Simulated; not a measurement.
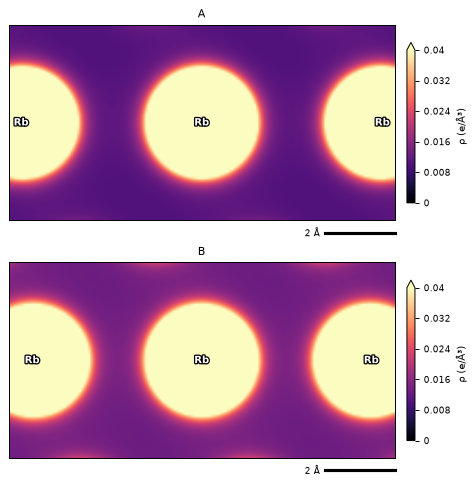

Rb. The valence electron density of two cells that differ in size and shape, on the (010) plane of each (indices in the axes of the calculation cell), at one length scale and on one colour scale: A has 107.2 Å³ an atom and B 87.9.

Space group I4/mmm; computed without spin polarisation.

Computed with DFT PBE, scalar-relativistic, plane waves, PAW.

The larger cell:

```
Rb
1.0
    -3.03048    3.03048    2.91824
     3.03048   -3.03048    2.91824
     3.03048    3.03048   -2.91824
Rb
1
Direct
  0.00000 0.00000 0.00000
```

The smaller cell: a = 4.868 Å, b = 4.868 Å, c = 4.868 Å, α = 106.33°, β = 106.33°, γ = 115.95°.

**What does the compression do to the bonding and the properties?**

From the larger cell to the smaller, the shortest Rb–Rb contact goes from 5.18 to 4.87 Å, and the density at its midpoint from 0.01 to 0.01 e/Å³; the pressure goes from −0.3 to 0.1 GPa.

Of two timed runs behind this (PBE single point), the shorter needed 11 s of wall time and the longer 12 s, on one thread of Arm Neoverse V1. The hosts were shared with other jobs. The program was a development build.
